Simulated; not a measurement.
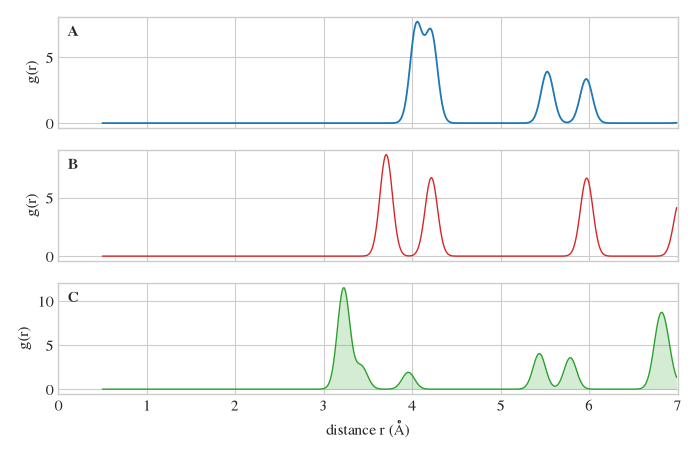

Element-resolved g(r), computed from the atomic positions of SrBrF, each distance broadened by a Gaussian of σ = 0.07 Å. Basis of the simulation: the input geometry of an electronic-structure calculation (not necessarily at equilibrium).

```yaml
crystal:
  lattice:
    - [4.22393, 0.00000, 0.00000]
    - [0.00000, 4.22393, 0.00000]
    - [0.00000, 0.00000, 7.38159]
  atoms:
    - { symbol: Sr, position: [0.50000, 0.00000, 0.81510] }
    - { symbol: Sr, position: [0.00000, 0.50000, 0.18490] }
    - { symbol: Br, position: [0.00000, 0.50000, 0.64895] }
    - { symbol: Br, position: [0.50000, 0.00000, 0.35105] }
    - { symbol: F, position: [0.00000, 0.00000, 0.00000] }
    - { symbol: F, position: [0.50000, 0.50000, 0.00000] }
```

Which pair of elements belongs to which panel?

panel A is Sr–Sr (first distance 4.05 Å); panel B is Br–Br (first distance 3.71 Å); panel C is Sr–Br (first distance 3.23 Å).

Tabulate the first and second shells, merging distances less than 0.12 Å apart and averaging over sites.

| pair | first shell (Å) | neighbours in it | second shell (Å) | neighbours in the second |
| --- | --- | --- | --- | --- |
| Sr–Sr | 4.05 | 4 Sr per Sr | 4.22 | 4 |
| Br–Br | 3.71 | 4 Br per Br | 4.22 | 4 |
| Sr–Br | 3.23 | 4 Br per Sr | 3.43 | 1 |

Cost: the PBE single point behind this (18 atoms in its input) took 5.1 s (wall time) on 4 threads of Arm Neoverse V1. Command: `dft run input.yaml --threads 4 --pin off --max-ram 5120MiB --backend cpu --events-out ev --progress --plain --runs-dir out`. The host was shared, and the program was a development build.
